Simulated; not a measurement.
**Ir4O: geometry relaxation (part 2 of 2)**

Ir4O (slab, 5 atoms in the cell); DFT r2SCAN, scalar-relativistic, plane waves, PAW, no spin polarisation; cutoff 500 eV, 11×11×1 k-mesh, Gaussian smearing of 0.1 eV. The structure derives from an entry of the Crystallography Open Database. The input holds or restrains some coordinates. It belongs to a series of runs on one base structure; here: O put at a top Ir site.

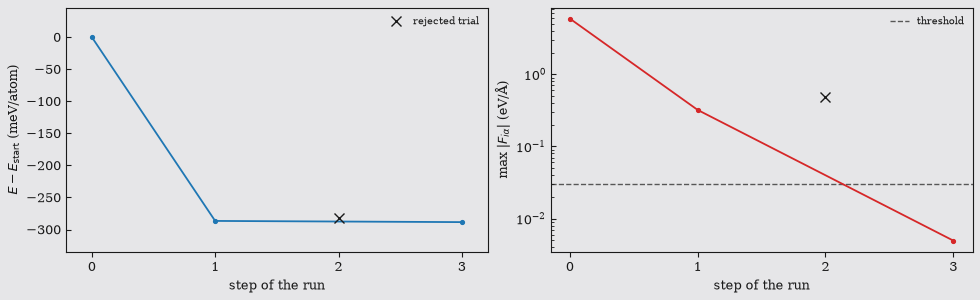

Figure 1. Progress of the restrained relaxation, step by step (the first geometry is step 0 here and step 1 in the log).

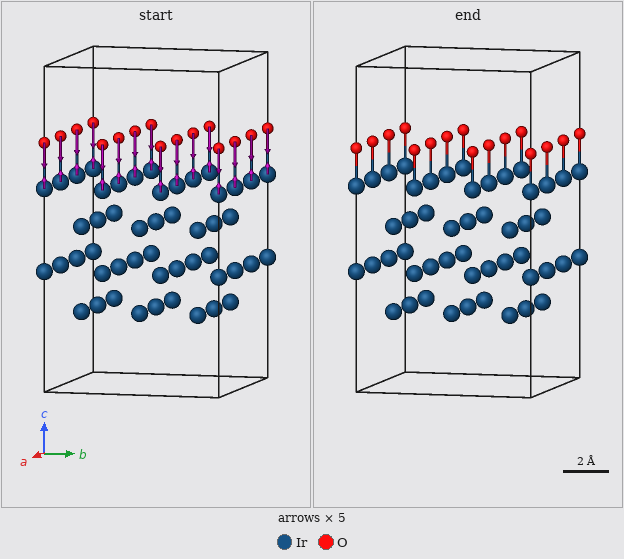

Figure 2. Before (left) and after (right) the restrained relaxation, at one scale (ball-and-stick view of the 3 × 3 repeat of the cell, with the vacuum cut short, seen slightly off an axis). The pink arrows give the displacements, magnified 5 times. After 3 geometry steps the energy has fallen by 288 meV per atom. Largest force component left free by the constraints: 5.9 eV/Å at the start, 0.005 eV/Å at the end. The line search rejected the trial step at point 2 (counted from 0) and went back. The atom that moves furthest is O5 (0.24 Å). By element the largest moves are O 0.24 Å, Ir 0.12 Å. The cell stays as it was. Among the contacts that change: Ir4–O5 2.080 → 1.724 Å. (Atoms are counted from 1 in the order of the input.)

```
WARN: The output density's exchange-correlation potential varies sharply where the density is thin. Do not read a vacuum level from v_tot or v_xc, or from such a field of the output density. On a cell that repeats whose density bears no net charge and no dipole along the vacuum's axis use v_es (v_loc + v_h of the components); under efield.dipole_correction with no amplitude use v_es + v_field, which holds any external_charges[].barrier, or the levels of the report's work_function block, which leave it out; under a non-zero efield.amplitude the vacuum is tilted and has no level; on a cell that repeats and bears such a dipole with no correction it is tilted too, and efield.dipole_correction with no amplitude gives each side of its ramp a level where efield: is served; in a cell that repeats whose density bears a net charge (total_charge, or a fill off its count) it is curved and has none; of a slab under crystal.periodic whose density bears no net charge use v_es, which has a level on each side, short of where the two are joined; of another it falls or rises all the way out and has none; of a slab beside external_charges read slab_vacuum_level instead, which it has where they leave it neutral. The grid or the basis barely resolves most such structure, and the values can differ between equally converged runs; as a rule a tighter scf.convergence.dr2_threshold does not remove it. Where the density itself ripples (under the LDA too) a higher basis.ecutwfc lessens it. The files hold the spikes' plane waves up to the density's cutoff. Files: v_tot_of_output_density and the like, and their columns of v_z.tsv (output.write_potential); v_xc_of_output_density and the like, and their columns of v_comp_z.tsv (output.write_potential_components). Measured: with its Gaussian average of σ = 0.25 Å subtracted twice, the exchange-correlation potential is over 0.1 eV at 6019 of the grid points where the equally averaged density (valence and model cores) is under 1e-3 e/Å³, and 0.552 eV at the most among them, at an averaged density of 6.0e-9 e/Å³. The input density's (outcome.potential() and, of a run that writes arrays, v_tot and v_xc) is over 0.1 eV, so measured, at 76 points of its own thin density, 0.431 eV at the most. See output.write_potential in the manual, Limitations
SCF converged after 2 iterations
Free energy (F): -48358.903231 eV
Harris-Foulkes:  -48358.903231 eV  (|F-HF|=7.79e-10)
Internal energy: -48358.877837 eV  (E = F + TS)
E sigma→0 (E₀):  -48358.890534 eV
Entropy (-TS):   -0.025394 eV (-5.079 meV/atom)
Fermi energy:    3.715786 eV
Dipole field:    D = -0.090868 V/Å  (p = -0.091897 e·Å, saw-weighted, corrected)
Work function:   Φ+ = 7.8961 eV   Φ− = 5.6457 eV
Levels:          The Fermi level and band energies are counted from a zero that moves with the ramp; work functions are not
--- Per-component energies (eV) ---
  E_band       = -1907.535503
  E_kinetic    = 2658.187350
  E_local      = -124357.409060  (includes V_loc(G=0)·N_el)
  E_nonlocal   = 344.842225
  E_hartree    = 60893.313566
  E_xc         = -1088.920888
  E_vxc        = -1431.654165  (∫ρ·V_xc dr)
  E_paw        = -37157.420088  (= ΣΔE_a)
  E_vpaw       = -993.973639  (= ΣTr[D̂ρ^β])
  E_aug_tail   = 0.000929  (compensation charges beyond the density's cutoff)
  E_vtau       = 89.948344  (kinetic-family band-sum trace: ∫τ·v_τ [+ j·A + Jᵃ·Aᵃ] dr)
  E_efield     = 0.004175  (sawtooth field / dipole correction)
  E_vefield    = -4.092420  (∫n·V_field dr)
  E_ewald      = 50349.823469
  E_core_change = -1.299515  (= ΣΔE_core)
  E_smearing   = -0.025394  (= −TS)
  E_closure    = 0.000000  (closes the sum)
  Σ components = -48358.903231   (vs F -48358.903231, Δ=0.00e0)
--- Forces (eV/Å), atoms counted from 1 ---
  atom   1  Ir     0.00000000     0.00000000     1.33620788
  atom   2  Ir     0.00000000     0.00000000    -1.33485656
  atom   3  Ir    -0.00000000     0.00000000     0.00254301
  atom   4  Ir    -0.00000000     0.00000000     0.00105836
  atom   5  O     -0.00000000     0.00000000    -0.00493497
  max |Σ_I F_I| component: 1.77e-5 eV/Å
--- Band table (eV; the first three rows and the last of 21) ---
  k-point 0: bands = ["-91.7081", "-91.1701", "-91.1242", "-90.3755", "-48.5956", "-47.5956", "-47.4839", "-47.4839", "-47.2569", "-47.2569", "-47.2297", "-47.1131", "-47.1131", "-46.5452", "-46.4227", "-46.4227", "-16.3799", "-6.8989", "-4.9596", "-4.1956", "-3.4489", "-3.3970", "-2.5240", "-1.8351", "-1.3262", "-0.5472", "-0.5472", "-0.4608", "0.6837", "0.6837", "1.3301", "1.9365", "2.2869", "2.2869", "2.7104", "3.1301", "3.3069", "4.0623", "4.0840", "4.0840", "4.6757", "5.0922", "5.1754", "5.1754", "9.4697"]
  k-point 1: bands = ["-91.7061", "-91.1673", "-91.1232", "-90.3737", "-48.5915", "-47.6057", "-47.5033", "-47.4795", "-47.3219", "-47.2517", "-47.2005", "-47.1502", "-47.1134", "-46.5426", "-46.4563", "-46.4205", "-16.3445", "-6.6640", "-4.7654", "-4.0189", "-3.2900", "-3.2011", "-2.3897", "-1.8008", "-1.2315", "-0.8067", "-0.5112", "-0.2879", "0.4048", "0.6835", "1.2071", "1.7952", "2.0505", "2.3357", "2.6327", "3.2251", "3.2562", "3.5751", "3.6062", "4.3847", "4.5265", "4.7890", "5.1950", "6.5641", "9.6536"]
  k-point 2: bands = ["-91.7008", "-91.1593", "-91.1206", "-90.3686", "-48.5808", "-47.6670", "-47.5246", "-47.4676", "-47.4305", "-47.2413", "-47.2368", "-47.1895", "-47.1149", "-46.5515", "-46.5299", "-46.4143", "-16.2477", "-6.0219", "-4.3390", "-3.6280", "-2.9149", "-2.7712", "-2.0578", "-1.4759", "-1.3149", "-0.8796", "-0.4246", "-0.0027", "0.1245", "0.6536", "0.6695", "1.5565", "1.5642", "2.3626", "2.4815", "2.7090", "3.0365", "3.4026", "3.4246", "4.0366", "4.7399", "5.1255", "5.4933", "8.0615", "10.1968"]
  k-point 20: bands = ["-91.6608", "-91.0996", "-91.0987", "-90.3283", "-48.4869", "-47.8898", "-47.8891", "-47.6744", "-47.6711", "-47.4652", "-47.4558", "-47.3307", "-47.2929", "-46.7970", "-46.7964", "-46.5095", "-15.5161", "-3.8842", "-3.7100", "-3.4980", "-3.4956", "-2.5690", "-2.3387", "-2.3222", "-2.1431", "-1.1461", "-0.5548", "-0.5115", "1.5478", "1.6163", "2.7449", "3.4527", "4.0100", "4.1904", "4.2191", "4.7904", "5.0432", "5.0885", "5.7444", "6.7433", "7.2044", "8.3408", "10.0764", "11.3113", "11.8168"]
--- Relaxed structure (4 steps of the walk, 3 accepted, 0 SCFs on fresh bases) ---
  F+E_penalty+E_count = -48358.90323107 eV   max|allowed force component| = 4.951e-3 eV/Å
  atoms:
    - { symbol: Ir, position: [0.5, 0.5, 0.3432076991] }
    - { symbol: Ir, position: [0.0, 0.0, 0.4208176488] }
    - { symbol: Ir, position: [0.5, 0.5, 0.49916033507352037] }
    - { symbol: Ir, position: [-7.085103229121155e-35, 0.0, 0.5772856926312244] }
    - { symbol: O, position: [-1.7712758072802888e-35, 0.0, 0.6468986706605461] }
```

### Trajectory as extended XYZ (Å, eV, eV/Å), 4 frames, from step=1 to step=4
```
5
Lattice="2.7183 0.0000 0.0000 0.0000 2.7183 0.0000 0.0000 0.0000 24.7663" Properties=species:S:1:pos:R:3:forces:R:3 step=1 energy=-48357.46086
Ir    1.3591    1.3591    8.5000    0.0000   0.0000   1.2466
Ir    0.0000    0.0000   10.4221    0.0000   0.0000  -1.4427
Ir    1.3591    1.3591   12.3569    0.0000   0.0000  -0.4338
Ir    0.0000    0.0000   14.1807    0.0000   0.0000   5.9109
O     0.0000    0.0000   16.2607    0.0000   0.0000  -5.2802
5
Lattice="2.7183 0.0000 0.0000 0.0000 2.7183 0.0000 0.0000 0.0000 24.7663" Properties=species:S:1:pos:R:3:forces:R:3 step=2 energy=-48358.89397
Ir    1.3591    1.3591    8.5000    0.0000   0.0000   1.4161
Ir    0.0000    0.0000   10.4221    0.0000   0.0000  -0.9976
Ir    1.3591    1.3591   12.4031    0.0000   0.0000  -0.3206
Ir    0.0000    0.0000   14.3362    0.0000   0.0000   0.1306
O     0.0000    0.0000   16.0652    0.0000   0.0000  -0.2294
5
Lattice="2.7183 0.0000 0.0000 0.0000 2.7183 0.0000 0.0000 0.0000 24.7663" Properties=species:S:1:pos:R:3:forces:R:3 step=3 energy=-48358.87444 accepted=F
Ir    1.3591    1.3591    8.5000    0.0000   0.0000   1.2090
Ir    0.0000    0.0000   10.4221    0.0000   0.0000  -2.0085
Ir    1.3591    1.3591   12.3011    0.0000   0.0000   0.4662
Ir    0.0000    0.0000   14.2190    0.0000   0.0000  -0.1528
O     0.0000    0.0000   15.9333    0.0000   0.0000   0.4878
5
Lattice="2.7183 0.0000 0.0000 0.0000 2.7183 0.0000 0.0000 0.0000 24.7663" Properties=species:S:1:pos:R:3:forces:R:3 step=4 energy=-48358.90323
Ir    1.3591    1.3591    8.5000    0.0000   0.0000   1.3362
Ir    0.0000    0.0000   10.4221    0.0000   0.0000  -1.3348
Ir    1.3591    1.3591   12.3624    0.0000   0.0000   0.0026
Ir    0.0000    0.0000   14.2973    0.0000   0.0000   0.0011
O     0.0000    0.0000   16.0213    0.0000   0.0000  -0.0050
```

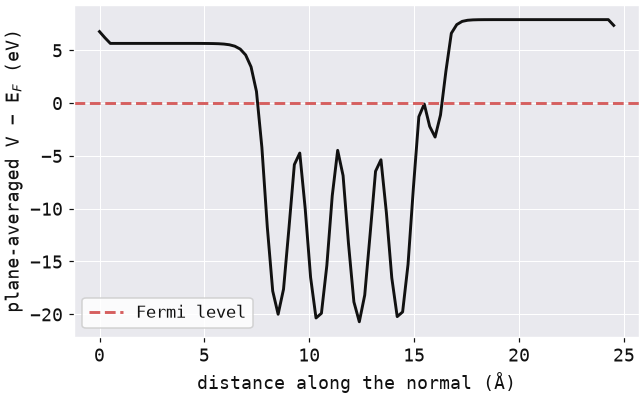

Figure 3. Plane average of the electrostatic potential energy of an electron across the cell, from the Fermi level. The vacuum level lies 7.90 eV above the Fermi level on the upper side and 5.65 eV on the lower.

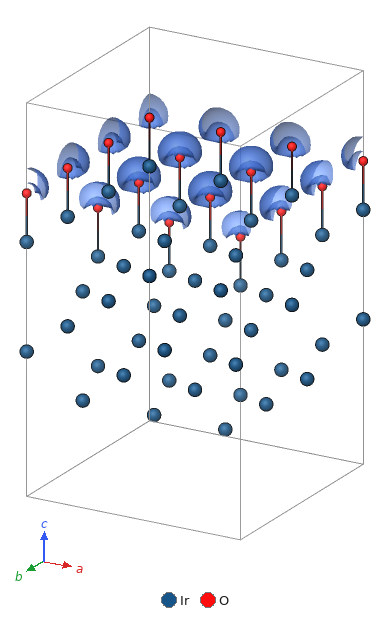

Figure 4. Isosurface of the ELF at 0.8 (blue), seen at an oblique angle. Core shells and regions of very low density are left out. Sticks mark near contacts. Along the contacts the grid gives the following. Ir–O (1.72 Å): the ELF peaks at about 0.75 in the valence shell of O, 0.5 Å from its nucleus, and drops to about 0.35 between the two atoms. The fields are those of the smooth PAW valence density.

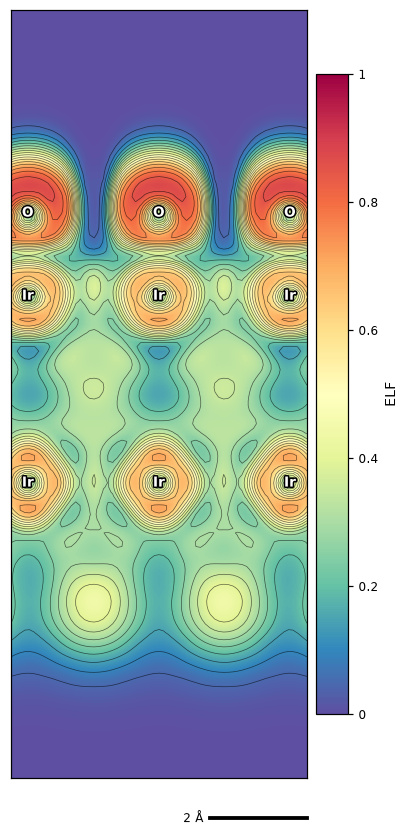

Figure 5. ELF on the (100) plane of the calculation cell, a cut from vacuum to vacuum. The section cuts through Ir and O sites. Ir–O (1.72 Å): the ELF peaks at about 0.75 in the valence shell of O, 0.5 Å from its nucleus, and drops to about 0.35 between the two atoms. The strong features right at Ir lie inside the PAW spheres (semicore, d or f shells) and say nothing about bonding.

This output came from the following input.

### The input
```yaml
crystal:
  lattice:
    - [2.7182807111, 0.0, 0.0]
    - [0.0, 2.7182807111, 0.0]
    - [0.0, 0.0, 24.766344172]
  atoms:
    - { symbol: Ir, position: [0.5, 0.5, 0.3432076991] }
    - { symbol: Ir, position: [0.0, 0.0, 0.4208176488] }
    - { symbol: Ir, position: [0.5, 0.5, 0.4989389495] }
    - { symbol: Ir, position: [0.0, 0.0, 0.5725799416] }
    - { symbol: O, position: [0.0, 0.0, 0.6565648845] }
basis:
  ecutwfc: 500
kpoints:
  mp_grid: { grid: [11, 11, 1] }
hamiltonian:
  xc: r2scan
scf:
  occupations: { method: gaussian, width: 0.1 }
output:
  forces: true
  eigenvalues: true
  write_density: true
  write_potential: true
  elf: true
  volumetric_format: npy
relax:
  adjacent_minimum: "off"
  f_tol: 0.03
  max_steps: 70
  constraints: [{ sites: [0, 1] }]
efield:
  axis: 3
  dipole_correction: true
  ramp_width: 0.04
```

Run as:
```bash
dft run input.yaml --threads 2 --pin off --max-ram 5120MiB --backend cpu --events-out ev --progress --plain --runs-dir out
```

### Summary

- outcome: converged under the restraints of the input
- electrons treated: 74
- free energy: −48358.9032 eV
- work function, top face: 7.90 eV
- work function, bottom face: 5.65 eV
- Fermi energy: 3.716 eV
- gap on the k-point mesh: none (metallic)
- final volume: 183.00 Å³
- work function (upper face): 7.90 eV
- largest force (length of the vector) at the end, held atoms and coordinates included: 1.336 eV/Å
- hardware: 2 threads of Intel Xeon @ 2.50GHz (Skylake/Cascade Lake), 32 GiB of memory available, shared host
- wall time: 1.7 min (CPU time 3.3 min)
- peak memory: 0.85 GiB

### Remarks

The program warns: the exchange-correlation potential is rough where the density is thin. Spin–orbit coupling is left out, which matters for Ir.
